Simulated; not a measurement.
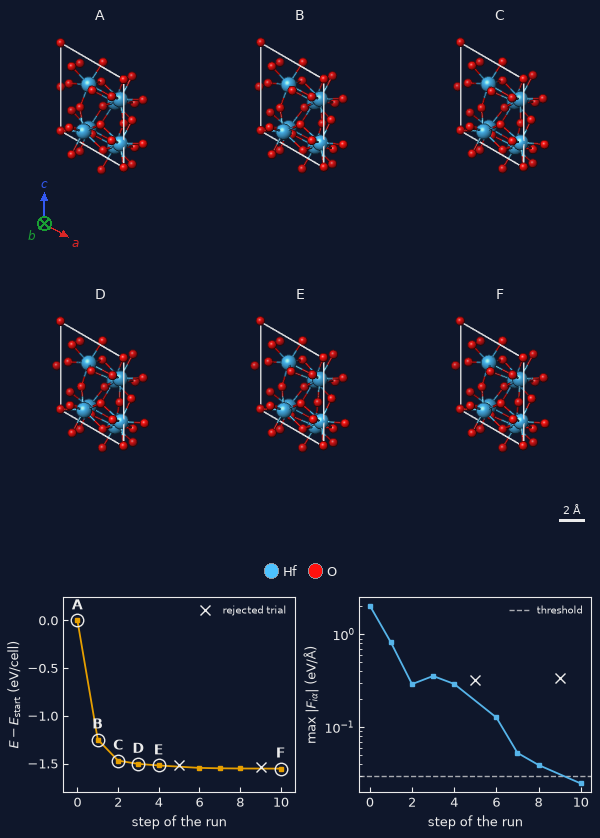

Frames of a relaxation of a defect cell of composition Hf$_{7}$O$_{16}$ (cell charge −2), marked on the history of the run. The picture is a ball-and-stick view of the cell of the calculation, reduced to other axes (origin shifted), seen along the b axis. Lengths and directions refer to the drawn axes.

Level of theory: DFT, PBE, plane-wave PAW, default files, scalar-relativistic.

The input:
```yaml
crystal:
  lattice:
    - [-0.8586630598, 5.1857, 5.2138671406]
    - [4.2593369402, 0.0, 5.2138671406]
    - [5.118, 5.1857, 0.0]
  atoms:
    - { symbol: Hf, position: [0.4861, 0.7219, 0.5536] }
    - { symbol: Hf, position: [0.0536, 0.2384, 0.4861] }
    - { symbol: Hf, position: [0.5536, 0.7384, 0.9861] }
    - { symbol: Hf, position: [0.5139, 0.2781, 0.4464] }
    - { symbol: Hf, position: [0.0139, 0.7781, 0.9464] }
    - { symbol: Hf, position: [0.4464, 0.2616, 0.0139] }
    - { symbol: Hf, position: [0.9464, 0.7616, 0.5139] }
    - { symbol: O, position: [0.39475, 0.08535, 0.36335] }
    - { symbol: O, position: [0.9001909651, 0.5931970667, 0.8712692432], spin: 0.5 }
    - { symbol: O, position: [0.86335, 0.15655, 0.39475], spin: 0.5 }
    - { symbol: O, position: [0.36335, 0.65655, 0.89475] }
    - { symbol: O, position: [0.10525, 0.41465, 0.13665] }
    - { symbol: O, position: [0.60525, 0.91465, 0.63665] }
    - { symbol: O, position: [0.63665, 0.34345, 0.10525], spin: 0.5 }
    - { symbol: O, position: [0.13665, 0.84345, 0.60525] }
    - { symbol: O, position: [0.30205, 0.04465, 0.02955], spin: 0.5 }
    - { symbol: O, position: [0.80205, 0.54465, 0.52955] }
    - { symbol: O, position: [0.02955, 0.12375, 0.80205], spin: 0.5 }
    - { symbol: O, position: [0.52955, 0.62375, 0.30205] }
    - { symbol: O, position: [0.19795, 0.45535, 0.47045] }
    - { symbol: O, position: [0.69795, 0.95535, 0.97045] }
    - { symbol: O, position: [0.47045, 0.37625, 0.69795] }
    - { symbol: O, position: [0.97045, 0.87625, 0.19795], spin: 0.5 }
magnetization:
  spin_polarized: true
total_charge: -2
kpoints:
  mp_grid: { grid: [3, 3, 3] }
scf:
  occupations: { method: fermi_dirac, width: 0.01 }
hamiltonian:
  xc: pbe
  pseudopotentials: { kind: paw }
output:
  forces: true
  stress: true
  populations: true
  efg:
    quadrupole_moments_barn: { Hf: 3.365, O: -0.02558 }
    contact_densities: true
  write_density: true
  write_potential: true
  elf: true
  volumetric_format: npy
relax:
  f_tol: 0.03
  max_steps: 40
```

Launched with:
```bash
dft run input.yaml --threads 4 --pin off --max-ram 10240MiB --backend cpu --events-out ev --progress --plain --runs-dir out
```

### Describe the path.

The largest move is that of O23, 0.46 Å along [−3 −2 −1]. By element the largest moves are O 0.46 Å, Hf 0.13 Å. The lattice vectors keep their values. Among the contacts that change: Hf5–O15 2.172 → 2.385 Å, Hf7–O9 2.276 → 2.107 Å, Hf2–O12 2.229 → 2.085 Å, Hf3–O14 2.248 → 2.110 Å. Bond angles that change, for instance: Hf2–O10–Hf4 132.7° → 141.4°, Hf3–O21–Hf5 111.0° → 103.6°, Hf5–O15–Hf7 106.1° → 99.9°. The energy falls by 1.552 eV per cell of the calculation in 8 accepted moves (10 points after the start). Largest force component: 2 eV/Å at the start, 0.025 eV/Å at the end. The line search rejected the trial steps at points 5, 9 of the run, counted from 0. From step 0 to 1: O10 moves most (0.20 Å), energy −1.247 eV per cell of the calculation. From step 1 to 2: O19 moves most (0.20 Å), energy −0.221 eV per cell of the calculation. From step 2 to 3: O23 moves most (0.14 Å), energy −34.3 meV per cell of the calculation. From step 3 to 4: O23 moves most (0.20 Å), energy −16.1 meV per cell of the calculation. From step 4 to 10: O23 moves most (0.08 Å), energy −33.1 meV per cell of the calculation.

Limits of the set-up: the periodic images lie only 6.7 Å apart, so the values are limited by the cell's size; the cell is charged, on a uniform background, and energies carry no finite-size correction.

A run of the calculation behind this (23 atoms in its input) took 24 min on 4 threads of AMD EPYC 7R43 (Zen 3), with a peak memory of 2.1 GiB. The host was shared, so the time is rough. The program was a development build.
